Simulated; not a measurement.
Run report: MnO₂, single-point calculation (part 2 of 2)

MnO₂ (C2/m, 9 atoms in the cell); DFT LDA+U, scalar-relativistic, plane waves, PAW, Ueff = 4 eV on Mn atom 1 d; Ueff = 4 eV on Mn atom 2 d; Ueff = 4 eV on Mn atom 3 d, spin-polarised; cutoff 420 eV, 7×7×4 k-mesh, Gaussian smearing of 0.05 eV, collinear spins. The structure derives from an entry of the Crystallography Open Database. It belongs to a series of runs on one base structure; here: from atoms, default search.

Geometry of the input (Å; fractional positions):
```
6.8500  -1.4335  0.0000
6.8500  1.4335  0.0000
-0.0389  0.0000  4.4598
Mn 0.0000  0.0000  0.0000
Mn 0.6610  0.6610  0.5060
Mn 0.3390  0.3390  0.4940
O  0.4465  0.4465  0.7680
O  0.5535  0.5535  0.2320
O  0.8905  0.8905  0.2600
O  0.1095  0.1095  0.7400
O  0.7830  0.7830  0.7260
O  0.2170  0.2170  0.2740
```

## Output, continued
```
--- Forces (eV/Å), atoms counted from 1 ---
  atom   1  Mn     0.00000000     0.00000000     0.00000000
  atom   2  Mn    -0.96070017    -0.00000000    -0.20402331
  atom   3  Mn     0.96070017     0.00000000     0.20402331
  atom   4  O      0.30441585    -0.00000000     0.54127183
  atom   5  O     -0.30441585     0.00000000    -0.54127183
  atom   6  O     -0.52840131     0.00000000     0.52611564
  atom   7  O      0.52840131    -0.00000000    -0.52611564
  atom   8  O     -0.48689070    -0.00000000    -1.56990878
  atom   9  O      0.48689070     0.00000000     1.56990878
  max |Σ_I F_I| component: 2.22e-16 eV/Å
--- Stress (GPa, compression-positive) ---
       -6.615116       0.000000      -0.014573
        0.000000     -10.190261       0.000000
       -0.014568       0.000000     -15.881400
  P = ⅓ Tr σ = -10.8956 GPa (-108.956 kbar)
--- Band table (eV; the first three rows and the last of 120) ---
  k-point 0 ↑: bands = ["-71.9965", "-71.9533", "-71.9430", "-41.0451", "-41.0430", "-41.0206", "-41.0048", "-40.9839", "-40.9790", "-40.9585", "-40.9296", "-40.9188", "-9.7494", "-8.4824", "-8.4309", "-7.5796", "-7.5789", "-7.5281", "1.6667", "1.9938", "2.0592", "2.4522", "3.4639", "3.6005", "3.7546", "3.8804", "3.8982", "4.5581", "4.6054", "4.6541", "4.8581", "5.1194", "5.1750", "6.2858", "6.3438", "7.1731", "7.3022", "7.3858", "7.4687", "7.5953", "8.2371", "8.4099", "8.7066", "8.7528", "8.9115", "9.7886", "11.0121", "11.6060", "11.7083", "11.8078", "12.3990", "16.7937", "19.9258", "20.1404"]
  k-point 1 ↑: bands = ["-71.9966", "-71.9534", "-71.9430", "-41.0461", "-41.0429", "-41.0200", "-41.0048", "-40.9840", "-40.9773", "-40.9600", "-40.9302", "-40.9183", "-9.5556", "-8.5343", "-8.3796", "-7.7521", "-7.6369", "-7.5859", "1.7450", "1.8361", "2.2378", "2.5196", "3.4987", "3.6961", "3.7103", "3.7833", "3.9601", "4.5599", "4.6162", "4.7977", "4.8395", "5.2471", "5.2924", "6.0007", "6.2882", "7.2141", "7.3391", "7.3963", "7.4977", "7.5492", "7.9027", "8.2485", "8.3409", "8.7721", "9.2232", "10.3794", "10.9408", "11.5352", "11.6684", "11.7942", "12.1155", "17.6023", "19.9222", "20.0808"]
  k-point 2 ↑: bands = ["-71.9967", "-71.9535", "-71.9431", "-41.0470", "-41.0428", "-41.0195", "-41.0048", "-40.9840", "-40.9753", "-40.9618", "-40.9308", "-40.9178", "-9.2230", "-8.7631", "-8.3306", "-7.8387", "-7.7364", "-7.6424", "1.5664", "1.7506", "2.4926", "2.9516", "3.5692", "3.5735", "3.6078", "3.7353", "4.1462", "4.4620", "4.5468", "4.8935", "5.0062", "5.3860", "5.3947", "5.5452", "6.2390", "7.1159", "7.2380", "7.2771", "7.5289", "7.6478", "7.8020", "8.1373", "8.2969", "8.8591", "9.3187", "10.7705", "11.2286", "11.5045", "11.5156", "11.6283", "11.7367", "18.9953", "19.2082", "20.2548"]
  k-point 59 ↓: bands = ["-68.6020", "-68.5219", "-68.5111", "-37.7815", "-37.7412", "-37.7360", "-37.7294", "-37.7002", "-37.6906", "-37.6379", "-37.5804", "-37.5644", "-9.0489", "-8.5428", "-8.3350", "-8.0046", "-7.5919", "-7.5907", "3.5605", "3.6230", "3.9412", "4.3890", "4.4668", "4.7081", "5.3411", "5.7776", "6.0113", "6.3974", "6.7119", "6.8030", "6.9257", "6.9999", "7.1577", "7.4032", "8.1953", "8.2902", "11.4662", "11.5085", "11.5878", "11.6284", "11.8395", "12.0607", "12.4070", "12.4807", "12.7068", "13.2051", "13.2641", "13.5232", "13.5878", "13.7251", "13.8563", "20.5237", "20.6490", "20.7056"]
Occupation matrices written to [file]
--- Löwdin populations: 9 sites ---
  site symbol       q [e]    m [muB]
     0     Mn     13.5659     3.1160
     1     Mn     13.5931     3.1626
     2     Mn     13.5931     3.1626
     3      O      6.6756    -0.0437
     4      O      6.6756    -0.0437
     5      O      6.6694    -0.0554
     6      O      6.6694    -0.0554
     7      O      6.6025    -0.1591
     8      O      6.6025    -0.1591
  spilling = 0.004357 (of n_electrons = 81.000000)
--- Occupation matrices: 3 shells (run DFT+U table (all-electron-ortho-atomic); ε = 6.56e-3) ---
  Mn0 d_3D: site group C2h (2/m)
  Mn0 d_3D up     Tr n = 4.0609  λ = 0.543 0.551 0.986 0.988 0.993  [yz 0.62 (Eg 1.00) Bg(1.00) | xz 0.71 (Eg 0.99) Ag(1.00) | 3× z2 0.33 (T2g 1.00) Ag(0.67)]
  Mn0 d_3D dn     Tr n = 0.9471  λ = 0.085 0.130 0.139 0.288 0.305  [x2-y2 0.53 (T2g 1.00) Ag(1.00) | xy 0.62 (T2g 1.00) Bg(1.00) | z2 0.80 (T2g 0.99) Ag(1.00) | xz 0.70 (Eg 0.99) Ag(1.00) | yz 0.62 (Eg 1.00) Bg(1.00)]
  Mn1 d_3D: site group Cs (m)
  Mn1 d_3D up     Tr n = 4.0982  λ = 0.560 0.567 0.988 0.989 0.994  [yz 0.63 A''(1.00) | xz 0.65 A'(1.00) | 3× z2 0.33 A'(0.67)]
  Mn1 d_3D dn     Tr n = 0.9418  λ = 0.096 0.121 0.130 0.292 0.303  [x2-y2 0.47 A'(1.00) | xy 0.62 A''(1.00) | z2 0.79 A'(1.00) | xz 0.62 A'(1.00) | yz 0.62 A''(1.00)]
  Mn2 d_3D: site group Cs (m)
  Mn2 d_3D up     Tr n = 4.0982  λ = 0.560 0.567 0.988 0.989 0.994  [yz 0.63 A''(1.00) | xz 0.65 A'(1.00) | 3× z2 0.33 A'(0.67)]
  Mn2 d_3D dn     Tr n = 0.9418  λ = 0.096 0.121 0.130 0.292 0.303  [x2-y2 0.47 A'(1.00) | xy 0.62 A''(1.00) | z2 0.79 A'(1.00) | xz 0.62 A'(1.00) | yz 0.62 A''(1.00)]
  Tr n, λ and their labels are of the run-group-symmetrised matrices; stabiliser: 4 of 8 elements of G0×{1,Θ} (closed), max defect 3.0e-15 at τ = 1.4e-3
```

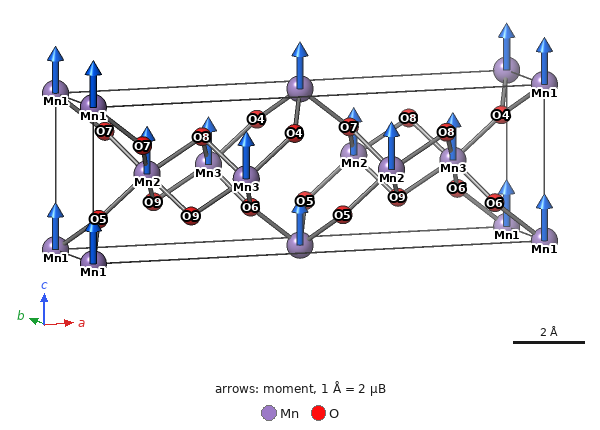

Fig. 1: Magnetic moments of the sites as blue arrows (ball-and-stick view of the cell 2 times as large as that of the calculation, set on its symmetry axes, seen slightly off an axis; atoms are numbered from 1 in the order of the input); small moments hardly show. The run is collinear, so the axis drawn is arbitrary. Site moments: Mn2, Mn3 (2.76 μB); Mn1 (2.73 μB); O8, O9 (−0.15 μB); O6, O7 (−0.07 μB); O4, O5 (−0.06 μB). They are counted near the atoms and needn't add up to the moment of the cell.

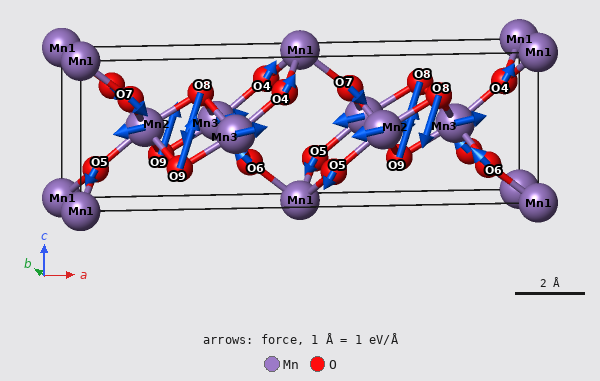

Fig. 2: Forces on the atoms as blue arrows (ball-and-stick view of the cell 2 times as large as that of the calculation, set on its symmetry axes, seen slightly off an axis; atoms are numbered from 1 in the order of the input). The largest act on O8, O9 (1.64 eV/Å); Mn2, Mn3 (0.98 eV/Å); O6, O7 (0.75 eV/Å); O4, O5 (0.62 eV/Å). The geometry is not a stationary point of this energy.

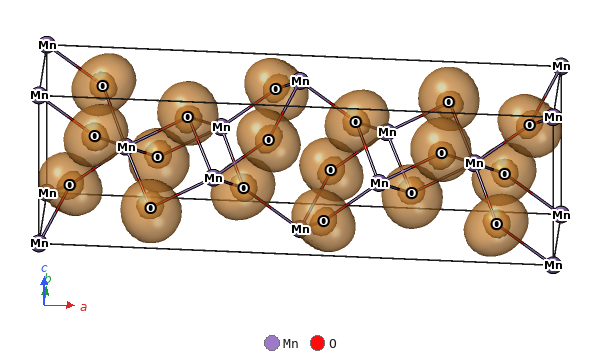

Fig. 3: Isosurface of the electron localisation function at 0.7 (orange), seen at an oblique angle. Core shells and regions of very low density are left out. Sticks mark near contacts. The outline is the cell set on symmetry axes. Profiles from the grid: Mn–O (1.90 Å): the ELF is about 0.25 at the midpoint. The plotted fields are those of the smooth pseudo-waves, so they aren't physical inside the PAW spheres.

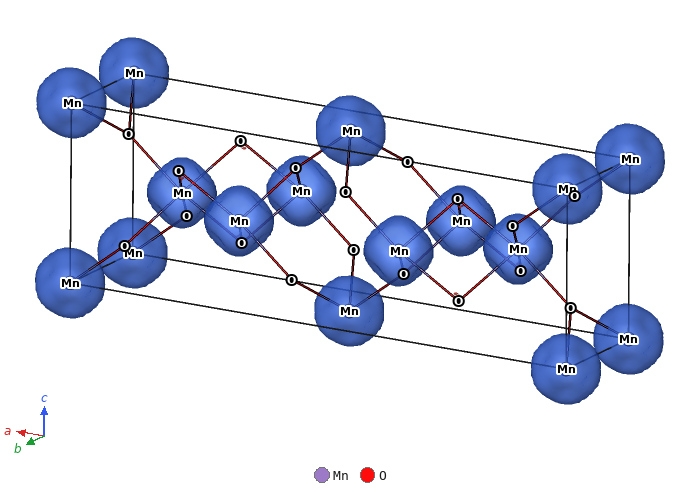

Fig. 4: Isosurfaces of the magnetisation density (up minus down) at +0.3 (blue) and −0.3 e/Å³ (red), seen at an oblique angle. Sticks mark near contacts. The outline is the cell set on symmetry axes. The cell of the calculation (9 atoms) carries 9.0 μB net.

## Key numbers

| quantity | value |
| --- | --- |
| outcome | converged |
| space group (tolerance 0.01 Å) | C2/m (12) |
| electrons treated | 81 |
| free energy | −14846.5055 eV |
| Fermi energy | 9.583 eV |
| gap on the k-point mesh | 0.42 eV |
| net moment of the cell | 9.00 μB |
| integrated absolute moment | 10.44 μB |
| pressure | −10.90 GPa |
| largest force (length of the vector) | 1.644 eV/Å |
| hardware | 4 threads of Arm Neoverse V1, 24 GiB of memory available, shared host |
| wall time | 18 s (CPU time 70 s) |
| peak memory | 0.84 GiB |
